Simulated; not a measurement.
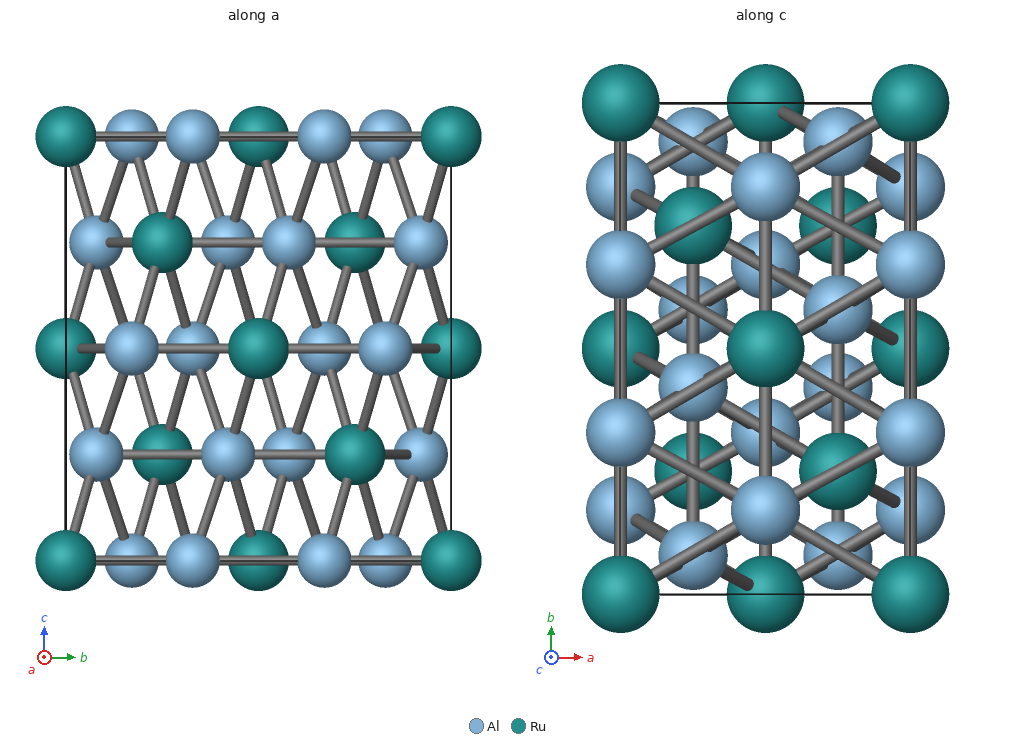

Ball-and-stick representation of a periodic structure, projected along the a axis and along the c axis. The wireframe shows the conventional unit cell.

Al$_{2}$Ru, space group Fddd (No. 70), a = 4.47 Å, b = 7.58 Å, c = 8.34 Å, α = 90.00°, β = 90.00°, γ = 90.00°.

Calculation details: DFT r2SCAN, scalar-relativistic, plane waves, PAW; 500 eV cutoff, k-points about 0.18 Å⁻¹ apart, Gaussian smearing of 0.03 eV, no spin polarisation.

Predict the gap.

A semiconductor at this level, with a gap of 0.20 eV on the k-mesh (the true edges may lie between mesh points, so the gap can be somewhat smaller).

Which way would the volume go on relaxing?

The computed pressure is 39.6 GPa (compressed: it would expand). The stress isn't hydrostatic: its largest component is 41.8 GPa in size.

The initial geometry was a structure listed in the Materials Project. The cell was then strained or its atoms displaced on purpose. An electronic-structure calculation with the program was run on it.

At this level of theory the run's own cell isn't at rest (compressed, at 40 GPa), so its distances can differ from those at equilibrium, the more so the softer the solid.

Timing: the r2SCAN single point behind this (6 atoms in its input) took 11 s (wall time) on 2 threads of Intel Xeon 6975P-C (Granite Rapids), with a peak memory of 0.88 GiB. The command was `dft run input.yaml --threads 2 --pin off --max-ram 5120MiB --backend cpu --events-out ev --progress --plain --runs-dir out`. The host was shared with other jobs. The program was a development build.
